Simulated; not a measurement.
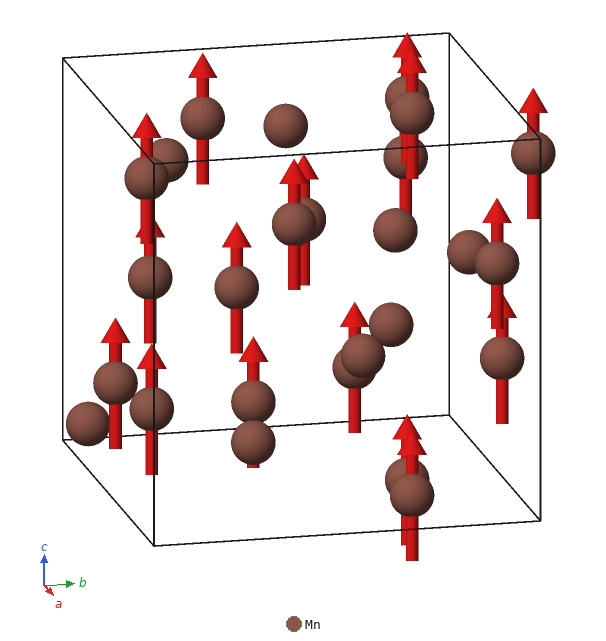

View slightly off an axis, drawn as a spheres-only model. The edges of the simulation cell are marked. Arrows are the site magnetic moments above 0.25 μB; longer means larger, and red and blue are up and down (without spin-orbit coupling the axis itself is arbitrary).

This is the state reached for Mn. Theory: DFT PBE, scalar-relativistic, plane waves, PAW. Numerical settings: a kinetic-energy cutoff of 420 eV, 6×6×6 k-mesh, Gaussian smearing of 0.1 eV, collinear spins.

Question: What order do the moments form, and how large are they?

Answer: Parallel main moments (within this cell). Site moments: 12 Mn +0.3 μB. The net spin moment of the whole cell is 3.1 μB, including what lies between the atoms and on sites without an arrow.

The structure was taken from a structure listed in the Materials Project. What is shown is the relaxed result from the program, DFT PBE, scalar-relativistic, plane waves, PAW.

The PBE cell relaxation behind this (20 atoms in its input) took 3.8 min of wall time on 4 threads (processor not recorded). The program was a development build.
